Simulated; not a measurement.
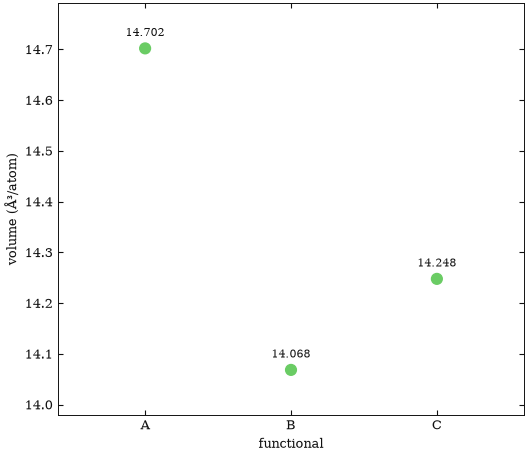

The picture above shows the volume by functional for PW, space group Pnma (No. 62). The labels are replaced by letters. In alphabetical order the cases are: LDA; PBE; PBE+D3(BJ).

The cell holds 8 atoms.

Method: volume and cell lengths of one structure relaxed by several density functionals; plane waves with PAW datasets, Γ-centred k mesh. All runs: no spin polarisation.

occupations Gaussian; smearing width 0.1 eV.

The space group named is that of the starting cell.

Which letter stands for which functional?

A: PBE (14.7 Å³/atom); B: LDA (14.1 Å³/atom); C: PBE+D3(BJ) (14.2 Å³/atom).

Cost: 3 of the runs behind this (inputs of 8 atoms) took 2.2 to 2.4 min of wall time each, on 2 threads of Arm Neoverse V1. The hosts were shared with other jobs. The program was a development build.
